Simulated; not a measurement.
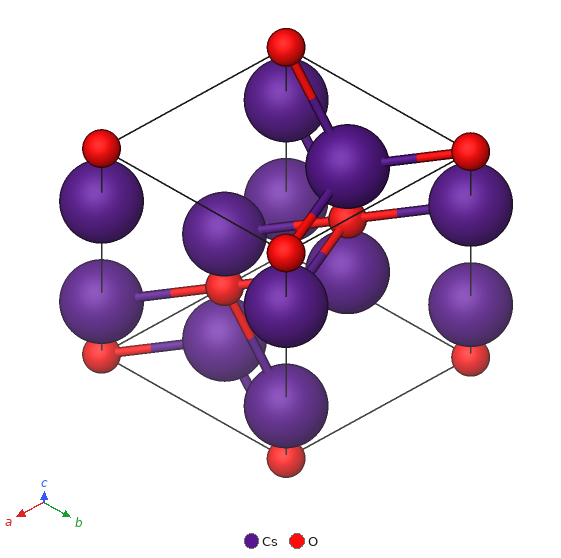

An orthographic ball-and-stick view of the structure, along [111]. The drawn cell (a repeat of the simulation cell) is drawn as a box.

Unit-cell dimensions: a = 4.26 Å, b = 4.29 Å, c = 18.99 Å, α = 90.41°, β = 91.14°, γ = 120.85°.

The composition is Cs2O.

Q: How many neighbours does Cs have, and of what kind?

A: Three O in a trigonal pyramidal arrangement at about 2.8 to 2.9 Å.

Q: How far does the bonding extend?

A: The contacts within bonding distance build Cs2O layers parallel to (001).

It goes back to a structure as deposited in the Crystallography Open Database. The cell was then strained or its atoms displaced on purpose. It was run through an electronic-structure code as a DFT input.

Time and hardware: the run behind this (3 atoms in its input) took 3.4 min on one thread of Arm Neoverse V1, with a peak memory of 1.1 GiB. The host was shared, and the program was a development build.
